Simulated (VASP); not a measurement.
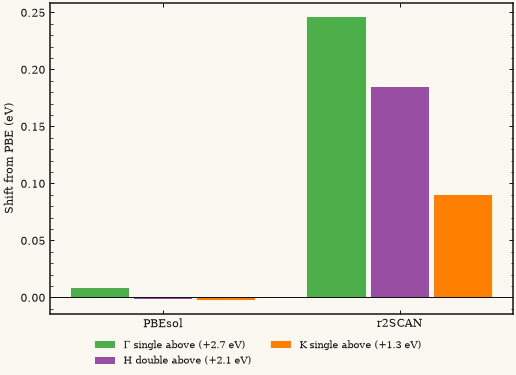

Levels near the Fermi level of hcp Li, space group P6_3/mmc (No. 194), 2 atoms in the cell (a = 3.111 Å, c = 5.093 Å (hexagonal axes)), a metal, by three methods on one cell, as shifts from PBE. Each level is counted from the Fermi level of its run and named by k point, degeneracy (spin aside) and side; the legend gives its PBE energy.

**Which method departs most from PBE, and how?**

r2SCAN: it moves Γ single above by +0.25 eV, H double above by +0.19 eV and K single above by +0.09 eV. At these levels the other method stays within 0.01 eV of PBE.

| method | Γ single above (eV) | H double above (eV) | K single above (eV) |
| --- | --- | --- | --- |
| PBE | 2.74 | 2.11 | 1.28 |
| PBEsol | 2.75 | 2.11 | 1.28 |
| r2SCAN | 2.99 | 2.29 | 1.37 |

Settings. PBE: VASP PAW PBE potentials, release 64 (Li_sv), 15×15×8 k mesh, 520 eV cutoff, Fermi-Dirac smearing of 0.08 eV (VASP 6.6.1). PBEsol: VASP PAW PBE potentials, release 64 (Li_sv), 15×15×8 k mesh, 520 eV cutoff, Fermi-Dirac smearing of 0.08 eV (VASP 6.6.1). r2SCAN: VASP PAW PBE potentials, release 64 (Li_sv), 15×15×8 k mesh, 520 eV cutoff, Fermi-Dirac smearing of 0.08 eV (VASP 6.6.1). No run carries moments or holds spin-orbit coupling.

This isn't the form of Li at room conditions, which is bcc. PBEsol and r2SCAN: the PAW data sets were made with another functional. The Fermi levels are those of this mesh and smearing.

Run times: 3 timed runs behind this (inputs of 2 atoms) took 41 s to 5.1 min of wall time each, on one MPI rank of Intel Xeon Platinum 8259CL (Skylake/Cascade Lake) or Intel Xeon Platinum 8375C (Ice Lake). Of these: PBE single point, 50 s; r2SCAN single point, 5.1 min. Launch command: `mpirun -np 1 vasp_std > vasp.out`. Each time covers all that its run computed. The hosts were shared with other jobs, which can slow a run.
